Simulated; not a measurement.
## Single-point calculation, with input and output: C (part 2 of 2)

Continued. System: C (slab, 18 atoms in the cell). Method: DFT PBEsol, scalar-relativistic, plane waves, PAW, no spin polarisation; cutoff 420 eV, 12×12×1 k-mesh, Gaussian smearing of 0.05 eV. The structure derives from an entry of the Crystallography Open Database. It belongs to a series of runs on one base structure; here: vacuum: 7.

Geometry of the input (Å; fractional positions):
```
2.5054  0.0000  0.0000
-1.2527  2.1697  0.0000
0.0000  0.0000  24.0470
C  0.3333  0.6667  0.1455
C  0.0000  0.0000  0.1671
C  0.0000  0.0000  0.2310
C  0.6667  0.3333  0.2525
C  0.6667  0.3333  0.3174
C  0.0000  0.0000  0.3389
C  0.0000  0.0000  0.4028
C  0.3333  0.6667  0.4243
C  0.3333  0.6667  0.4892
C  0.0000  0.0000  0.5108
C  0.0000  0.0000  0.5747
C  0.6667  0.3333  0.5962
C  0.6667  0.3333  0.6611
C  0.0000  0.0000  0.6826
C  0.0000  0.0000  0.7465
C  0.3333  0.6667  0.7680
C  0.3333  0.6667  0.8329
C  0.0000  0.0000  0.8545
```

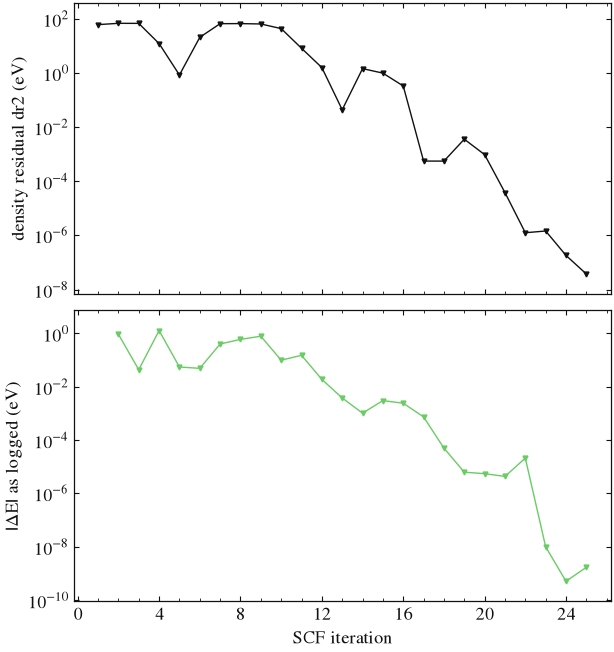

Figure 1. Convergence of the self-consistent field: density residual dr2 and size of the energy change against the SCF iteration. The residual falls unevenly and jumps up by a factor of two or more 4 times on the way down.

```
SCF converged after 25 iterations
Free energy (F): -4434.584999 eV
Harris-Foulkes:  -4434.584999 eV  (|F-HF|=1.53e-7)
Internal energy: -4434.565174 eV  (E = F + TS)
E sigma→0 (E₀):  -4434.575087 eV
Entropy (-TS):   -0.019825 eV (-1.101 meV/atom)
Fermi energy:    9.718860 eV
Dipole field:    D = -0.005422 V/Å  (p = -0.003916 e·Å, saw-weighted, corrected)
Work function:   Φ+ = 5.7184 eV (in doubt: plateau slope 3.3e-1 eV/Å)   Φ− = 5.6036 eV (in doubt: plateau slope 1.9e-1 eV/Å)
Levels:          The Fermi level and band energies are counted from a zero that moves with the ramp; work functions are not
Vacuum region:   at the solve's end the planar-averaged density reaches 2.19e-3 e/Å³ inside the ramp window [0.9384, 0.0616] (bound 1e-5 e/Å³)
--- Per-component energies (eV) ---
  E_band       = 4.395011
  E_kinetic    = 1649.714052
  E_local      = -19129.391781  (includes V_loc(G=0)·N_el)
  E_nonlocal   = 482.236686
  E_hartree    = 9101.476271
  E_xc         = -867.661472
  E_vxc        = -1080.081381  (∫ρ·V_xc dr)
  E_paw        = -1715.210594  (= ΣΔE_a)
  E_vpaw       = -121.031796  (= ΣTr[D̂ρ^β])
  E_aug_tail   = 0.000153  (compensation charges beyond the density's cutoff)
  E_efield     = 0.000011  (sawtooth field / dipole correction)
  E_vefield    = -0.002136  (∫n·V_field dr)
  E_ewald      = 6043.891690
  E_core_change = 0.379809  (= ΣΔE_core)
  E_smearing   = -0.019825  (= −TS)
  E_closure    = -0.000000  (closes the sum)
  Σ components = -4434.584999   (vs F -4434.584999, Δ=0.00e0)
--- Forces (eV/Å), atoms counted from 1 ---
  atom   1  C      0.00000000    -0.00000000     4.24908018
  atom   2  C     -0.00000000     0.00000000    -4.80482217
  atom   3  C      0.00000000    -0.00000000     0.82959522
  atom   4  C     -0.00000000     0.00000000    -0.37890081
  atom   5  C      0.00000000     0.00000000     0.16342412
  atom   6  C      0.00000000    -0.00000000    -0.08006563
  atom   7  C     -0.00000000     0.00000000     0.03720832
  atom   8  C      0.00000000    -0.00000000    -0.02183525
  atom   9  C      0.00000000    -0.00000000     0.01670422
  atom  10  C     -0.00000000     0.00000000    -0.01699438
  atom  11  C      0.00000000    -0.00000000     0.02421367
  atom  12  C     -0.00000000     0.00000000    -0.04225932
  atom  13  C      0.00000000     0.00000000     0.06762970
  atom  14  C      0.00000000    -0.00000000    -0.16410249
  atom  15  C     -0.00000000     0.00000000     0.48103397
  atom  16  C      0.00000000    -0.00000000    -1.10241306
  atom  17  C      0.00000000    -0.00000000     4.47692542
  atom  18  C     -0.00000000     0.00000000    -3.73444788
  max |Σ_I F_I| component: 2.62e-5 eV/Å
--- Stress (GPa, compression-positive) ---
       -0.501432      -0.000000       0.000000
       -0.000000      -0.501432      -0.000000
        0.000000      -0.000000      -2.562859
  P = ⅓ Tr σ = -1.1886 GPa (-11.886 kbar)
--- Band table (eV; the first three rows and the last of 19) ---
  k-point 0: bands = ["-12.9815", "-12.6245", "-12.1232", "-11.4968", "-10.7274", "-9.8509", "-8.8589", "-7.7933", "-7.2259", "-4.2529", "-2.8308", "-1.2387", "0.4628", "2.2478", "4.0653", "5.8133", "5.8133", "5.8567", "6.0887", "6.0887", "6.4558", "6.4558", "6.9113", "6.9113", "7.4078", "7.4078", "7.4848", "7.9306", "7.9306", "8.4156", "8.4156", "9.0897", "9.0897", "9.2025", "9.2025", "9.7447", "9.8448", "14.1920", "14.1920", "14.6130", "14.7329", "14.7329", "14.9079", "15.3444", "15.3444", "15.6133", "15.9497", "15.9497", "16.1271", "16.7315", "16.8428", "16.8428", "17.1071", "17.2321"]
  k-point 1: bands = ["-12.8082", "-12.4517", "-11.9511", "-11.3256", "-10.5576", "-9.6830", "-8.6935", "-7.6313", "-7.0697", "-4.0958", "-2.6821", "-1.1013", "0.5839", "2.3444", "4.1209", "4.9482", "5.2315", "5.4345", "5.6107", "5.7208", "5.8495", "6.0921", "6.1053", "6.5735", "6.6201", "7.0897", "7.1046", "7.4350", "7.6310", "7.6590", "8.1291", "8.2846", "8.3911", "8.8033", "8.8921", "9.8474", "9.8927", "14.2366", "14.5463", "14.5977", "14.9644", "15.1242", "15.1517", "15.2988", "15.8041", "15.8502", "16.0440", "16.4175", "16.4626", "16.8073", "17.1509", "17.2431", "17.2910", "17.4185"]
  k-point 2: bands = ["-12.2903", "-11.9351", "-11.4366", "-10.8140", "-10.0506", "-9.1816", "-8.2001", "-7.1479", "-6.6027", "-3.6363", "-2.2511", "-0.7108", "0.9113", "2.5469", "2.9405", "3.2257", "3.6511", "4.0161", "4.3840", "4.5906", "4.7030", "4.8920", "5.3000", "5.3083", "5.6869", "5.7886", "6.1502", "6.3390", "6.5348", "6.6627", "6.9065", "7.0943", "7.4271", "8.1007", "8.1610", "9.8029", "9.8243", "14.0348", "14.2552", "14.6839", "15.2335", "15.5527", "15.7554", "15.8454", "16.1526", "16.1685", "16.3400", "16.8969", "17.2661", "17.5609", "17.6792", "17.7109", "17.8366", "18.1625"]
  k-point 18: bands = ["-5.8497", "-5.5417", "-5.4003", "-5.3343", "-5.2542", "-5.1430", "-4.6956", "-4.6242", "-3.3792", "-3.0709", "-3.0001", "-2.7598", "-2.7231", "-2.4365", "-1.9421", "-1.9156", "-1.3561", "-1.1518", "-1.0092", "-0.6736", "-0.6335", "-0.6154", "0.3605", "0.5828", "1.0654", "1.2118", "1.6701", "2.0109", "2.9983", "3.2439", "3.3210", "3.5996", "3.8941", "4.0099", "4.4206", "9.6383", "9.9350", "14.0249", "14.0828", "14.8630", "15.1351", "16.7569", "17.0509", "17.6301", "18.1534", "18.1716", "18.9997", "19.4624", "19.6741", "20.5989", "20.9154", "21.0830", "21.2947", "21.3834"]
```

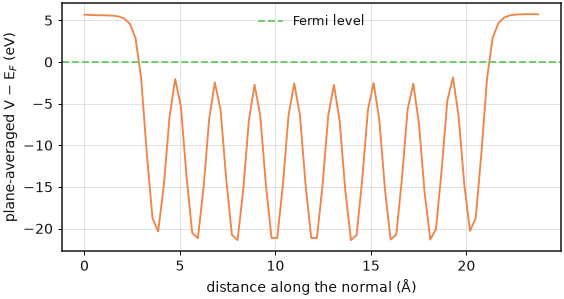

Figure 2. Plane average of the electrostatic potential energy of an electron across the cell, from the Fermi level. The vacuum level lies 5.72 eV above the Fermi level on the upper side and 5.60 eV on the lower.

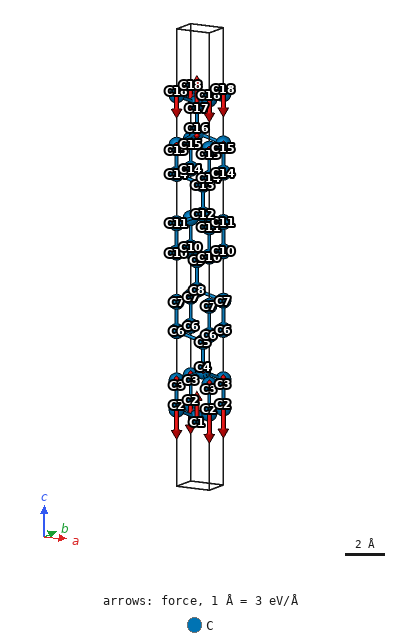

Figure 3. Forces on the atoms as red arrows (ball-and-stick view of the cell of the calculation, with the vacuum cut short, seen slightly off an axis; atoms are numbered from 1 in the order of the input); the smallest are left out. The largest act on C2 (4.80 eV/Å); C17 (4.48 eV/Å); C1 (4.25 eV/Å); C18 (3.73 eV/Å). The geometry is not a stationary point of this energy.

**Key numbers**

```tsv
quantity	value
outcome	converged
electrons treated	72
free energy	−4434.5850 eV
work function, top face	5.72 eV
work function, bottom face	5.60 eV
Fermi energy	9.719 eV
gap on the k-point mesh	none (metallic)
work function (upper face)	5.72 eV
largest force (length of the vector)	4.805 eV/Å
wall time	6.1 s (CPU time 12 s)
peak memory	0.44 GiB
```

**Notes**

The program warns: the density in the vacuum is higher than it should be, so vacuum levels may be off.

Hardware used: 2 threads of Intel Xeon Platinum 8559C (Emerald Rapids). The host was shared, and the program was a development build.
